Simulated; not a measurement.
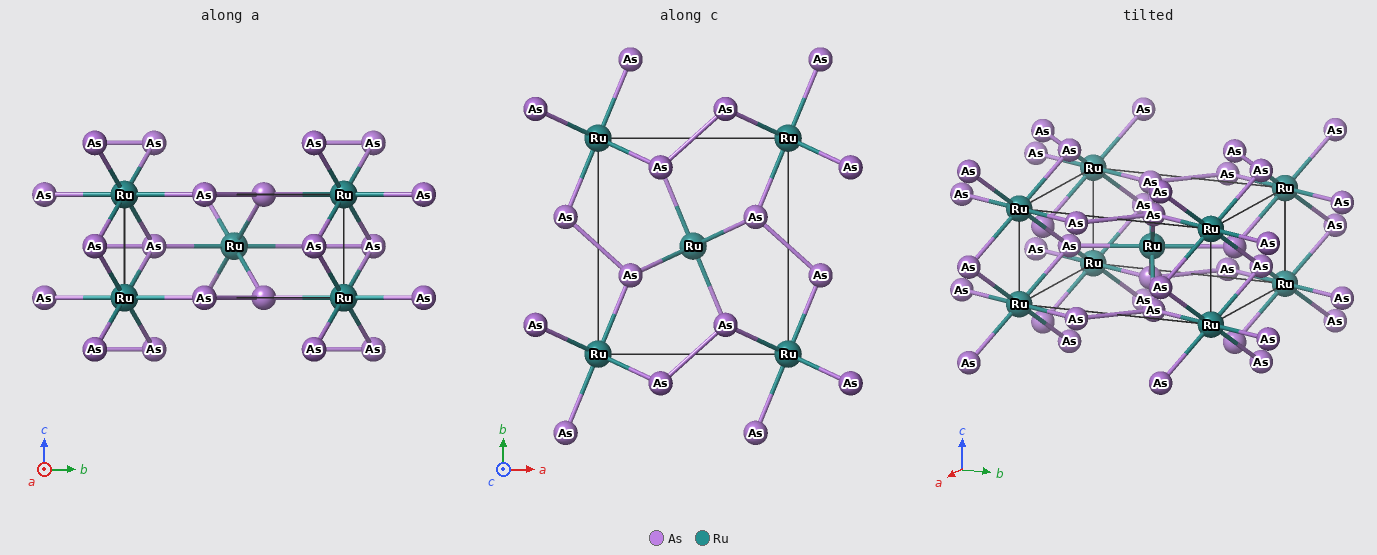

Structure drawing (ball-and-stick), viewed along the a axis, along the c axis and slightly off an axis. Atoms at the boundary of the conventional unit cell (the box) are drawn once for each face, edge or corner they touch. Some atoms of the next cells are drawn as well.

The compound is As$_{2}$Ru. Space group: Pnnm (No. 58). Lattice: primitive orthorhombic. The cell comprises 2 formula units: 4 As, 2 Ru. Each As atom has three Ru and one As around it. About every Ru there are six As in a distorted octahedral arrangement. Some metal-metal contacts may not be counted. The bonds build a three-dimensional framework.

The structure was taken from a structure as deposited in the Crystallography Open Database. Later steps of the study changed the cell or its atoms. The program was used for an electronic-structure calculation on it.

At this level of theory the run's own cell isn't at rest (stretched, at -4 GPa), so its distances can differ from those at equilibrium, the more so the softer the solid.

Run time: the run behind this (6 atoms in its input) took 2 min (wall time) on one thread of Arm Neoverse V1, with a peak memory of 0.71 GiB. Launch command: `dft run input.yaml --threads 1 --pin off --max-ram 2560MiB --backend cpu --events-out ev --progress --plain --runs-dir out`. The host was shared, and the program was a development build.
